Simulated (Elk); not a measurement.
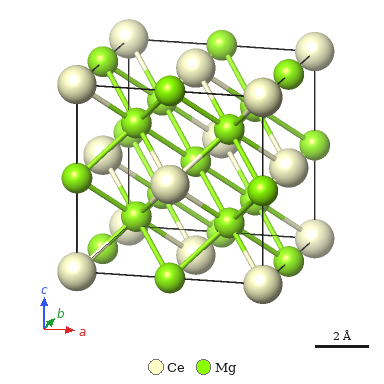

An orthographic ball-and-stick view of the structure, slightly off an axis. The conventional unit cell is drawn as a box.

The lattice constants are a = 7.37 Å, b = 7.37 Å, c = 7.37 Å, α = 90.00°, β = 90.00°, γ = 90.00°.

The composition is CeMg$_{3}$.

What are the crystal system and the lattice centring?

Face-centred cubic.

Determine the space group.

Fm-3m (No. 225), with Ce on 4a, Mg on 8c and Mg on 4b.

Which known structure type is this?

D0₃ (BiF₃ or Fe₃Al type).

Does the bonding give isolated units, chains, sheets or a framework?

The bonds build a three-dimensional framework.

The structure comes from a structure listed in the Materials Project. Earlier steps of the study may have refined or changed the cell and positions. It was set up as input for a calculation with Elk.

Cost: the Elk run behind this (4 atoms in its input) was stopped at its time limit after 7 min of wall time on one thread of Arm Neoverse N1. Launch command: `OMP_NUM_THREADS=1 elk`. The host was shared, so the time is rough.
